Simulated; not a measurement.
**A Fermi-surface study of Zr3O (space group P6_322, No. 182)**

Input file:

```yaml
crystal:
  lattice:
    - [5.6172, 0.0, 0.0]
    - [-2.8086, 4.8646379, 0.0]
    - [0.0, 0.0, 5.185]
  atoms:
    - { symbol: Zr, position: [0.3333, 0.0, 0.0] }
    - { symbol: Zr, position: [0.3333, 0.3333, 0.5] }
    - { symbol: Zr, position: [0.0, 0.3333, 0.0] }
    - { symbol: Zr, position: [0.6667, 0.0, 0.5] }
    - { symbol: Zr, position: [0.6667, 0.6667, 0.0] }
    - { symbol: Zr, position: [0.0, 0.6667, 0.5] }
    - { symbol: O, position: [0.33333333, 0.66666667, 0.25] }
    - { symbol: O, position: [0.66666667, 0.33333333, 0.75] }
basis:
  ecutwfc: 420
kpoints:
  mp_grid: { grid: [12, 12, 8] }
hamiltonian:
  xc: pbe
scf:
  occupations: { method: gaussian, width: 0.05 }
output:
  forces: true
  eigenvalues: true
  eigenstates:
    nscf_kmesh: { grid: [24, 24, 22] }
    top_band: c6
    de_dk: true
    localisation: true
  stress: true
checkpoint:
  write: ck
  compress: false
  write_wavefunctions: false
  write_every: 100000
```

Command:

```sh
dft run input.yaml --threads 2 --pin off --max-ram 5120MiB --backend cpu --events-out ev --progress --plain --runs-dir out
```

All numbers here come from an electronic-structure code, DFT PBE, scalar-relativistic, plane waves, PAW; levels and slopes on a dense k mesh at the converged density. No spin polarisation. Mesh 24×24×22, interpolated with the band slopes. Cell and positions as given, without relaxation (largest force 0.5 eV/Å).

Part 1: The sheets

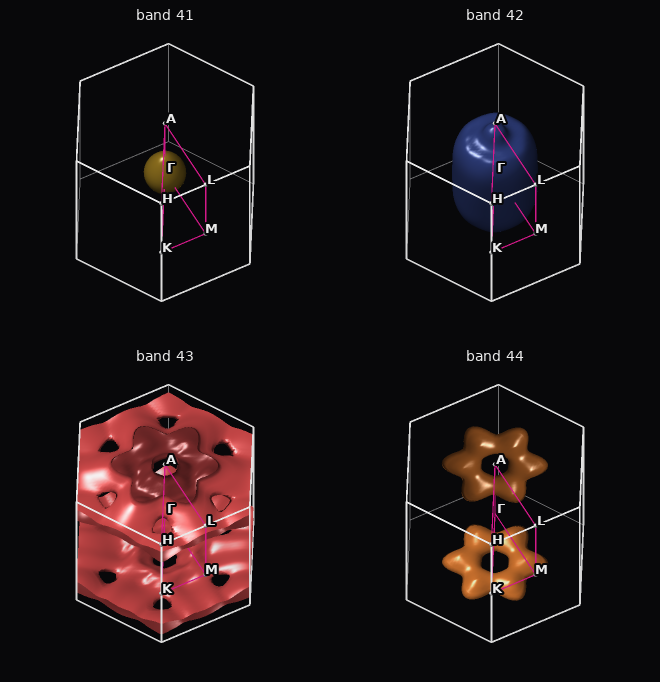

The figure shows the computed Fermi surface of this crystal. Each panel holds one band. The brighter face of a sheet looks towards empty states.

Q: What does each sheet look like, and where are the electron and hole pockets?

A: Four bands cross the Fermi level; this is a three-dimensional metal.

Band 41: one hole pocket centred at Γ (1.1 % of the zone).
Band 42: one hole pocket centred at Γ (15 % of the zone).
Band 43: an open sheet between a empty part that runs through the repeated zones in all directions and a filled one that does so in two.
Band 44: one electron pocket in a ring or shell around A (1.7 % of the zone).
The shape of the surface of band 43 changes its kind within 0.03 eV of this level, so small parts may appear, vanish, join or separate.

Q: What does the calculation give for N(E_F) and the Drude plasma frequency?

A: The density of states at the Fermi level is 8.8 states/eV per primitive cell. The intraband plasma frequencies along the cartesian axes x, y and z of the cell as given are 1.8, 1.8 and 2.9 eV.

Part 2: Cuts and bands

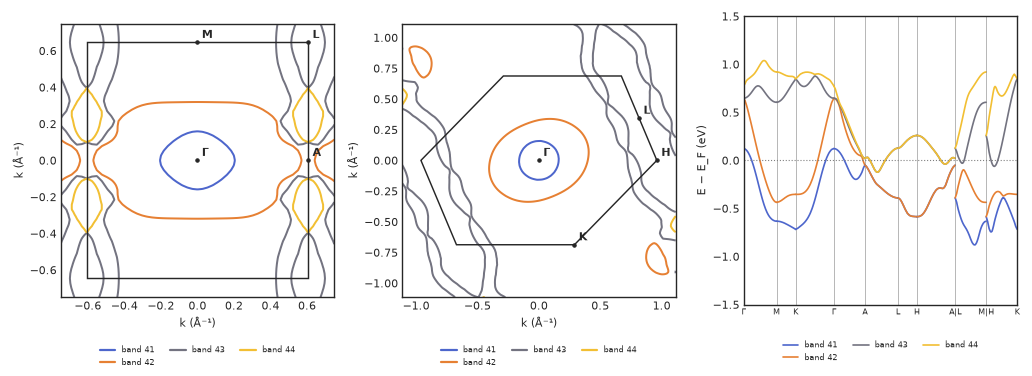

This crystal: cuts through the Fermi surface in the plane through Γ, A and M and the plane through Γ, H and L, and the bands that cross the Fermi level.

Q: Give each band's level at the labelled points, in eV from the Fermi level.

A:
```json
{"band": "band 41", "Γ": "+0.12", "A": "−0.05", "K": "−0.72", "H": "−0.59", "M": "−0.63", "L": "−0.39"}
{"band": "band 42", "Γ": "+0.65", "A": "−0.05", "K": "−0.35", "H": "−0.59", "M": "−0.44", "L": "−0.39"}
{"band": "band 43", "Γ": "+0.65", "A": "+0.02", "K": "+0.85", "H": "+0.26", "M": "+0.60", "L": "+0.13"}
{"band": "band 44", "Γ": "+0.77", "A": "+0.02", "K": "+0.85", "H": "+0.26", "M": "+0.92", "L": "+0.13"}
```

Negative values are filled states.

Part 3: Weight on the atoms

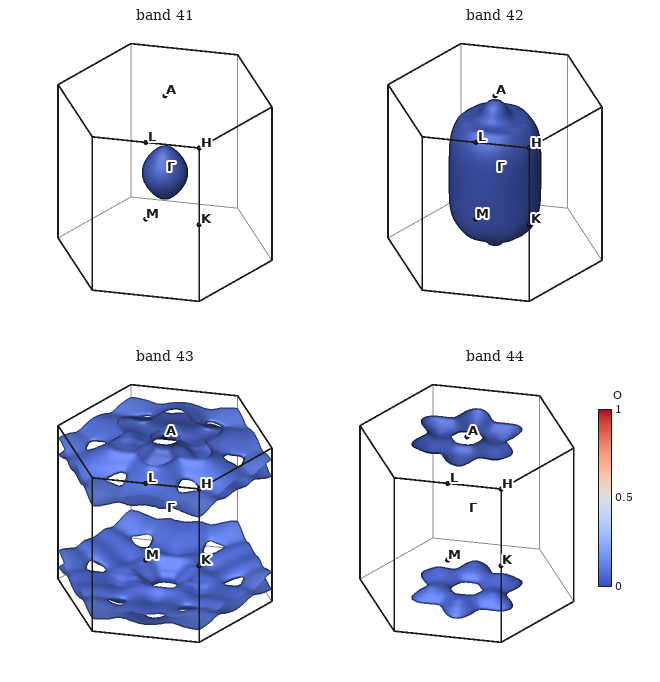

Fermi surface of this crystal, coloured by the weight of the states on O (Voronoi cells).

Q: How much O character do the sheets have, and what else?

A: Band 41: Zr (93 %); O holds 7 %. Band 42: Zr (93 %); O holds 7 %. Band 43: Zr (90 %) and O (10 %). Band 44: Zr (92 %) and O (8 %).

Spin-orbit coupling is left out; with Zr it can split, shift or remove sheets. Necks and pockets thinner than about two mesh steps aren't resolved, so separate pockets may in truth be joined.

The run (self-consistency and the dense mesh) took 3.9 min on 2 threads of Intel(R) Xeon(R) Platinum 8259CL CPU @ 2.50GHz (Skylake/Cascade Lake) (shared host), peak memory 2.2 GiB.
